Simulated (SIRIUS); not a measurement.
System: KF (space group Fm-3m).

Computed with SIRIUS 7.12.0: all-electron LAPW DFT, no spin polarisation; energies at scaled volumes of the given cell, shape and fractions fixed, counted from the fit's minimum, third-order Birch-Murnaghan fit. All runs: no spin polarisation.

- k mesh: 9×9×9
- occupations: Fermi–Dirac
- smearing width: 0.05 eV
- potentials: all electron FP LAPW

Describe the result: the energy against volume, with one curve for each functional. The cases: PBEsol; PBE.

The fitted equilibrium volumes, smallest first, are PBEsol 18.664, PBE 19.892 Å³/atom. The fitted bulk moduli, smallest first, are PBE 29.0, PBEsol 33.4 GPa.

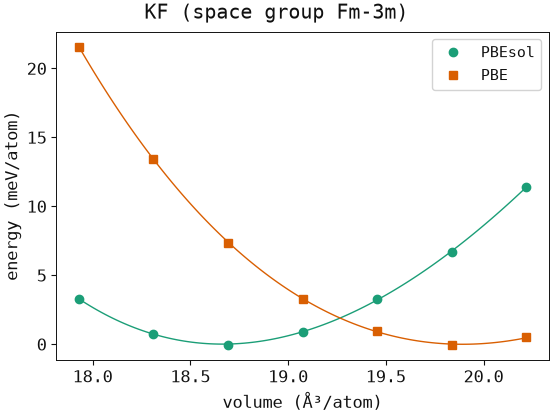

Run times: of two timed runs behind this (inputs of 2 atoms), the shorter needed 9.4 min of wall time and the longer 12 min, on one thread of Arm Neoverse V1 or Arm Neoverse V2. The hosts were shared, so the times are rough.
